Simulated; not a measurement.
# Run report: Ag₂HgI₄, single-point calculation

System: Ag₂HgI₄ (7 atoms in the cell).
Method: DFT, PBE, plane waves, PAW, no spin polarisation.

The structure derives from an entry of the Crystallography Open Database. The geometry comes from this level: r2SCAN (a point of a series of volumes). It belongs to a series of runs on one base structure; here: volume -4%. Figures and captions count atoms from 1; the log counts them from 0 in places.

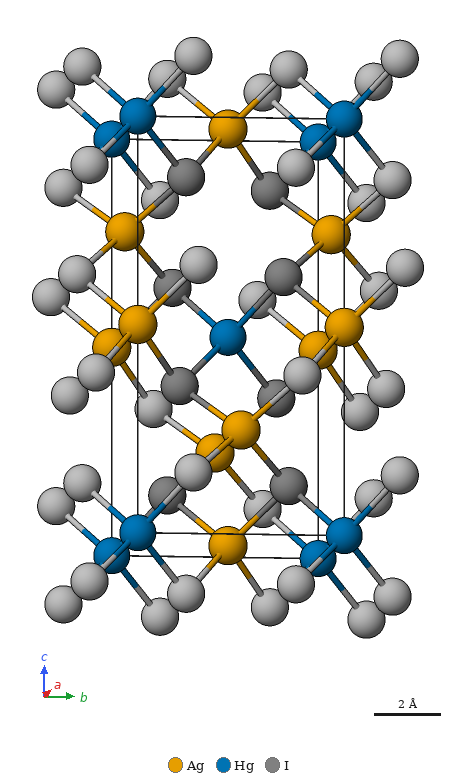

*The structure (ball-and-stick view of the cell 2 times as large as that of the calculation, set on its symmetry axes, seen at an oblique angle; neighbours outside the cell are drawn fainter). An atom can appear more than once, as a periodic image.*

Input file
```yaml
crystal:
  lattice:
    - [-3.1701907097, 3.1701907097, 6.3863317188]
    - [3.1701907097, -3.1701907097, 6.3863317188]
    - [3.1701907097, 3.1701907097, -6.3863317188]
  atoms:
    - { symbol: Ag, position: [0.5, 0.5, 0.0] }
    - { symbol: Ag, position: [0.75, 0.25, 0.5] }
    - { symbol: Hg, position: [0.0, 0.0, 0.0] }
    - { symbol: I, position: [0.3673929145, 0.3954774731, 0.4994038944] }
    - { symbol: I, position: [0.6045225269, 0.1039264213, 0.9719154414] }
    - { symbol: I, position: [0.8960735787, 0.8679890201, 0.5005961056] }
    - { symbol: I, position: [0.1320109799, 0.6326070855, 0.0280845586] }
kpoints:
  mp_grid: { grid: [2, 2, 2] }
hamiltonian:
  xc: pbe
scf:
  occupations: { method: fermi_dirac, width: 0.02 }
  n_extra_bands: 5
output:
  forces: true
  stress: true
  eigenvalues: true
basis:
  ecutwfc: 260
```

Run as:
```bash
dft run input.yaml --threads 2 --pin off --max-ram 3686MiB --backend cpu --events-out ev --progress --plain --runs-dir out
```

Log
```
Warning: basis.ecutwfc = 260 eV is below the records' recommended 420 eV, and the density's cutoff is lower with it unless basis.ecutrho_ratio is high enough to keep the records' density cutoff: compare with a run at a higher cutoff
scf.n_extra_bands = 5 over 63 filled bands (N_el = 126.0): the run solves 68 bands
Engine: dft, aarch64-unknown-linux-gnu
Pseudopotentials: kind: paw
Pseudopotential: Ag, paw, valence charge 19, recommended cutoff 420 eV (normal), Ag.paw
Pseudopotential: Hg, paw, valence charge 20, recommended cutoff 420 eV (normal), Hg.paw
Pseudopotential: I, paw, valence charge 17, recommended cutoff 420 eV (normal), I.paw
Functional definition: PBE
  parameter kappa = 0.804
  parameter beta = 0.06672455060314922
  exchange = pbe_x(kappa = kappa, mu = beta*pi^2/3)
  correlation = pbe_c(beta = beta)
Crystal: 7 atoms, lattice volume = 256.733 Å³
Basis set: ecut = 260 eV, 2477 PW (Γ), exchange–correlation on 90×90×90 points (8 copies of the dense FFT grid, shifted against one another)
Bands: 68, of which v1, the nominal top of the filled ones, is band 63 counted from 1 (62 counted from 0)
Symmetry: 4 space group operations
Space group: I-4 (ITA 82), of the structure as read, at distance tolerance 6.4e-5 Å
k-points: 4 of 8
Non-local potential: Ag, projectors of the file, l = 0: 3, l = 1: 2, l = 2: 2, l = 3: 1
Non-local potential: Hg, projectors of the file, l = 0: 3, l = 1: 2, l = 2: 2, l = 3: 1
Non-local potential: I, projectors of the file, l = 0: 2, l = 1: 2, l = 2: 2, l = 3: 2
PAW form: soft (Blöchl's): semilocal exchange-correlation on the pseudo side does not see the compensation charge
PAW one-centre angular grid: Ag, 590 points (default); XC on 64 Gauss nodes
PAW one-centre angular grid: Hg, 590 points (default); XC on 64 Gauss nodes
PAW one-centre angular grid: I, 590 points (default); XC on 64 Gauss nodes
Initial density: superposition of atomic densities (neutral atoms: chi_scale 0, normalization atom), corrected by the library's trained network
Initial wavefunctions: pseudopotential atomic-orbital guess
Functional: x = pbe(κ = 0.804, μ = 0.2195149727645171), c = pbe(β = 0.06672455060314922)
SCF iter   1: F=—  HF=-59043.324439 eV  |F-HF|=—  |Δ(HF+E_count)|=         —  Δρ=1.34e-2  dr2=1.87e-1  ethr=1.77e-3  ⟨swp⟩=7.0  Hψ=1102  notcnv=0
preconditioner: auto → Resta (q_TF=auto, 2.423 Å⁻¹)  ε∞=5.8  [insulator: Δε(μ)=1.250 eV  Ē_g=8.366 eV  σ=0.020 eV  W_gap=1.00  n_scr=68 (ndim 8)  ℏωp=18.2 eV  f_vac=0.199  D(μ)=0.00/eV (n_scr^D=0)  ε∞_Penn≈5.8]
SCF iter   2: F=—  HF=-59043.241794 eV  |F-HF|=—  |Δ(HF+E_count)|=   8.26e-2  Δρ=4.54e-3  dr2=1.73e-2  ethr=1.49e-4  ⟨swp⟩=2.0  Hψ=600  notcnv=0  defer=4
SCF iter   3: F=—  HF=-59043.243953 eV  |F-HF|=—  |Δ(HF+E_count)|=   2.16e-3  Δρ=1.78e-3  dr2=3.05e-3  ethr=1.37e-5  ⟨swp⟩=2.0  Hψ=536  notcnv=0  defer=4
SCF iter   4: F=—  HF=-59043.244979 eV  |F-HF|=—  |Δ(HF+E_count)|=   1.03e-3  Δρ=3.08e-4  dr2=1.67e-4  ethr=2.42e-6  ⟨swp⟩=2.0  Hψ=536  notcnv=0  defer=4
SCF iter   5: F=—  HF=-59043.244996 eV  |F-HF|=—  |Δ(HF+E_count)|=   1.73e-5  Δρ=5.44e-5  dr2=7.94e-6  ethr=1.33e-7  ⟨swp⟩=2.0  Hψ=365  notcnv=0  defer=4
SCF iter   6: F=—  HF=-59043.245103 eV  |F-HF|=—  |Δ(HF+E_count)|=   1.08e-4  Δρ=1.23e-5  dr2=7.60e-7  ethr=6.30e-9  ⟨swp⟩=2.0  Hψ=392  notcnv=0  defer=4
SCF iter   7: F=—  HF=-59043.245105 eV  |F-HF|=—  |Δ(HF+E_count)|=   1.21e-6  Δρ=5.99e-6  dr2=1.52e-7  ethr=7.94e-11  ⟨swp⟩=10.2  Hψ=1127  notcnv=0
SCF iter   8: F=-59043.245105 eV  HF=-59043.245105 eV  |F-HF|=5.64e-9  |Δ(HF+E_count)|=   1.37e-7  Δρ=1.62e-6  dr2=1.01e-8  ethr=7.94e-11  ⟨swp⟩=4.5  Hψ=952  notcnv=0
SCF 1 converged in 8 iterations: F = -59043.245105 eV  dr2 = 1.01e-8
  greatest PAW one-centre occupation: 1.003 electrons in one spin orbital (limit 2), on the I atom at site 6 (counted from 0), in its partial waves of l = 2
SCF converged after 8 iterations
Free energy (F): -59043.245105 eV
Harris-Foulkes:  -59043.245105 eV  (|F-HF|=5.64e-9)
Internal energy: -59043.245105 eV  (E = F + TS)
E sigma→0 (E₀):  -59043.245105 eV
Fermi energy:    6.865363 eV
--- Per-component energies (eV) ---
  E_band       = -2896.209573
  E_kinetic    = 2448.719431
  E_local      = -19135.548450  (includes V_loc(G=0)·N_el)
  E_nonlocal   = -149.379454
  E_hartree    = 9065.594326
  E_xc         = -1105.283281
  E_vxc        = -1249.750338  (∫ρ·V_xc dr)
  E_paw        = -37013.510746  (= ΣΔE_a)
  E_vpaw       = -2941.472773  (= ΣTr[D̂ρ^β])
  E_aug_tail   = 0.025751  (compensation charges beyond the density's cutoff)
  E_ewald      = -13153.862682
  E_smearing   = -0.000000  (= −TS)
  E_closure    = 0.000000  (closes the sum)
  Σ components = -59043.245105   (vs F -59043.245105, Δ=0.00e0)
--- Forces (eV/Å), atoms counted from 1 ---
  atom   1  Ag     0.00000000     0.00000000     0.00000000
  atom   2  Ag    -0.00000000     0.00000000     0.00000000
  atom   3  Hg     0.00000000     0.00000000     0.00000000
  atom   4  I      0.20988962    -0.05798230     0.21893234
  atom   5  I     -0.05798230    -0.20988962    -0.21893234
  atom   6  I     -0.20988962     0.05798230     0.21893234
  atom   7  I      0.05798230     0.20988962    -0.21893234
  max |Σ_I F_I| component: 0.00e0 eV/Å
--- Stress (GPa, compression-positive) ---
        2.615387      -0.000000      -0.000000
        0.000000       2.615387       0.000000
       -0.000000       0.000000       2.581101
  P = ⅓ Tr σ = 2.6040 GPa (26.040 kbar)
--- Band table (eV) ---
  k-point 0: bands = ["-108.5630", "-84.4581", "-84.4554", "-56.8956", "-56.8880", "-56.8880", "-47.8991", "-47.8891", "-47.8891", "-47.8760", "-47.8760", "-47.8632", "-38.5216", "-38.5216", "-38.5163", "-38.5090", "-38.5045", "-38.5045", "-38.5035", "-38.5018", "-38.4598", "-38.4586", "-38.4586", "-38.4565", "-38.4026", "-38.4020", "-38.3981", "-38.3981", "-38.3962", "-38.3891", "-38.3891", "-38.3873", "-6.3591", "-5.8875", "-5.8791", "-5.8791", "-0.3230", "-0.3230", "-0.2976", "-0.2223", "-0.1852", "1.2089", "2.3448", "2.6064", "2.6064", "2.6317", "2.6403", "3.0534", "3.0534", "3.1019", "3.1340", "3.3269", "3.3726", "3.8355", "4.0997", "4.0997", "4.2267", "4.6691", "4.6691", "4.7980", "6.1676", "6.2187", "6.2187", "7.4974", "9.7819", "10.1122", "10.7397", "11.5729"]
  k-point 1: bands = ["-108.5628", "-84.4580", "-84.4553", "-56.8936", "-56.8878", "-56.8862", "-47.8972", "-47.8890", "-47.8875", "-47.8759", "-47.8744", "-47.8615", "-38.5209", "-38.5170", "-38.5131", "-38.5110", "-38.5039", "-38.5008", "-38.4979", "-38.4935", "-38.4573", "-38.4536", "-38.4530", "-38.4515", "-38.4009", "-38.3964", "-38.3959", "-38.3929", "-38.3913", "-38.3888", "-38.3872", "-38.3854", "-6.0423", "-5.9992", "-5.9881", "-5.9778", "-0.3544", "-0.3199", "-0.3053", "-0.1954", "-0.1531", "1.2142", "2.3609", "2.3643", "2.4366", "2.5833", "2.7532", "2.8157", "2.8745", "3.0748", "3.1891", "3.2294", "3.3213", "3.4758", "4.0023", "4.4897", "4.5594", "5.2656", "5.4133", "5.5829", "5.6762", "5.7250", "5.7657", "7.8682", "9.7361", "9.9863", "11.7817", "11.8786"]
  k-point 2: bands = ["-108.5627", "-84.4580", "-84.4552", "-56.8945", "-56.8864", "-56.8864", "-47.8980", "-47.8878", "-47.8877", "-47.8746", "-47.8746", "-47.8623", "-38.5196", "-38.5159", "-38.5129", "-38.5099", "-38.5031", "-38.5013", "-38.5000", "-38.4986", "-38.4574", "-38.4553", "-38.4525", "-38.4518", "-38.4012", "-38.3997", "-38.3972", "-38.3942", "-38.3901", "-38.3893", "-38.3868", "-38.3820", "-6.1192", "-6.0655", "-5.9222", "-5.9107", "-0.3787", "-0.3371", "-0.2940", "-0.2060", "-0.1638", "1.3094", "2.4033", "2.4435", "2.4645", "2.5506", "2.7468", "2.9374", "3.0414", "3.1257", "3.2174", "3.3794", "3.4158", "3.7045", "4.0051", "4.3521", "4.6517", "4.7919", "5.0275", "5.1382", "5.3199", "5.4810", "5.7736", "8.5068", "10.2921", "10.8082", "11.1003", "11.6045"]
  k-point 3: bands = ["-108.5621", "-84.4577", "-84.4550", "-56.8923", "-56.8829", "-56.8829", "-47.8959", "-47.8846", "-47.8846", "-47.8714", "-47.8714", "-47.8602", "-38.5095", "-38.5075", "-38.5075", "-38.5010", "-38.5002", "-38.5002", "-38.4910", "-38.4909", "-38.4526", "-38.4526", "-38.4487", "-38.4466", "-38.3930", "-38.3916", "-38.3916", "-38.3904", "-38.3829", "-38.3788", "-38.3788", "-38.3775", "-6.1333", "-6.1241", "-5.8783", "-5.8783", "-0.3418", "-0.3195", "-0.3195", "-0.2228", "-0.1839", "1.1313", "2.3773", "2.4201", "2.6253", "2.6253", "2.7082", "2.9095", "2.9095", "3.2812", "3.2948", "3.3971", "3.7396", "3.9909", "4.1909", "4.3911", "4.3911", "4.9557", "5.1534", "5.2945", "5.2945", "5.5144", "5.5144", "8.2667", "9.9394", "10.1158", "10.1262", "10.1262"]
```

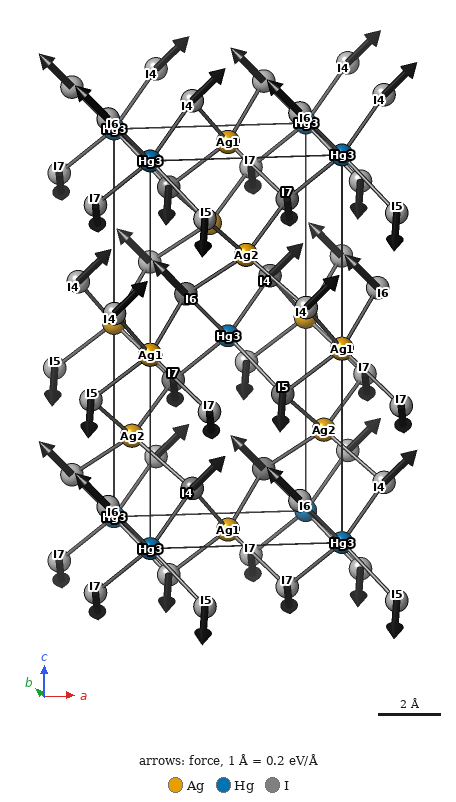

*Forces on the atoms as black arrows (ball-and-stick view of the cell 2 times as large as that of the calculation, set on its symmetry axes, seen slightly off an axis; neighbours outside the cell are drawn fainter; atoms are numbered from 1 in the order of the input).*

The largest act on all 4 I atoms (0.31 eV/Å). 

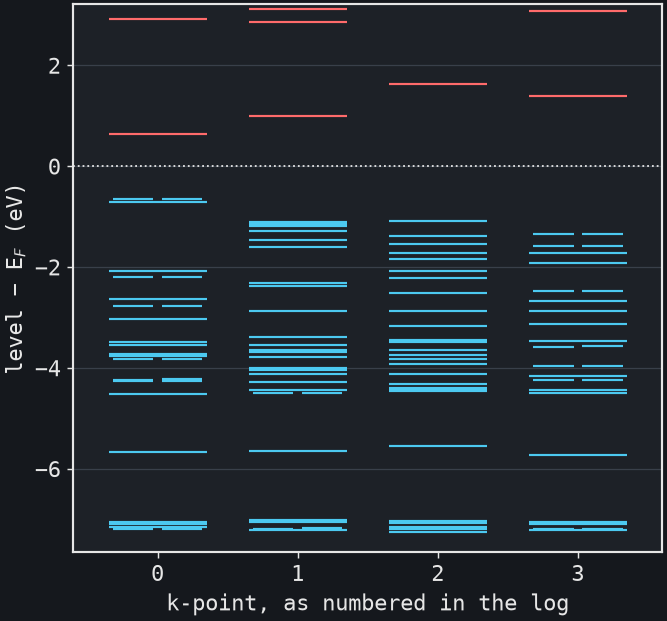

*Kohn–Sham levels near the Fermi level (dotted) at the few k-points that the log prints; levels within 0.02 eV of each other stand side by side.*

Among these points the highest filled and lowest empty levels are 1.28 eV apart, which is the gap on the mesh.

Key numbers

```csv
quantity,value
outcome,converged
space group (tolerance 0.01 Å),I-4 (82)
electrons treated,126
free energy,−59043.2451 eV
Fermi energy,6.865 eV
gap on the k-point mesh,1.28 eV
pressure,2.60 GPa
largest force (length of the vector),0.309 eV/Å
hardware,"2 threads of Arm Neoverse V1, 24 GiB of memory available, shared host"
wall time,1.6 s (CPU time 3 s)
peak memory,0.44 GiB
```

Notes

The program warns: the cutoff is below the recommended one. So coarse a mesh can miss the band edges, so the true gap of this method can be much smaller, or zero. Spin–orbit coupling is left out, which matters for Hg. The k-point mesh is coarse for a cell of this size, so the results may not be converged.
